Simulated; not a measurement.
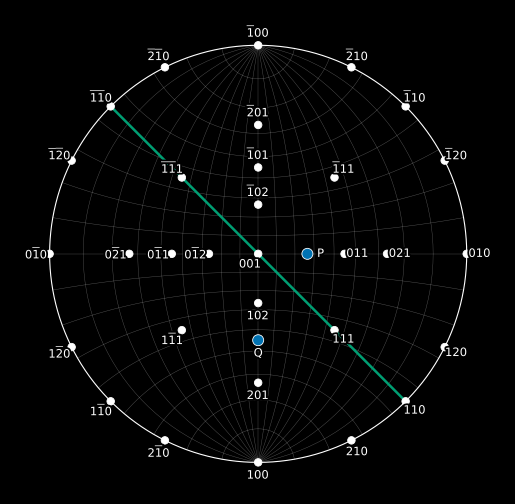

Stereographic projection of plane normals (upper hemisphere) centred on (0 0 1). Crystal: ScGa3, the end point of a relaxation with DFT PBEsol, scalar-relativistic, plane waves, PAW. The drawing is computed from the coordinates (standard cell, symmetry found to 0.002 Å).

a = 4.050 Å, b = 4.050 Å, c = 4.050 Å, α = 90.00°, β = 90.00°, γ = 90.00°.

Question: Index the poles marked P, Q.

Answer: P is (0 1 2), 26.6° from the centre; Q is (1 0 1), 45.0° from the centre.

Question: Which zone does the coloured great circle trace?

Answer: The zone [1 −1 0]: its poles satisfy h − k = 0.

Question: What is the angle between the normals of (−1 −1 1) and (0 −1 2), and what are their d_hkl = 1/|g|?

Answer: 39.2°; d = 2.338 Å and 1.811 Å.

Time and hardware: the PBEsol cell relaxation behind this (4 atoms in its input) took 35 s of wall time on one thread of Intel Xeon Platinum 8259CL (Skylake/Cascade Lake), with a peak memory of 0.44 GiB. The host was shared, and the program was a development build.
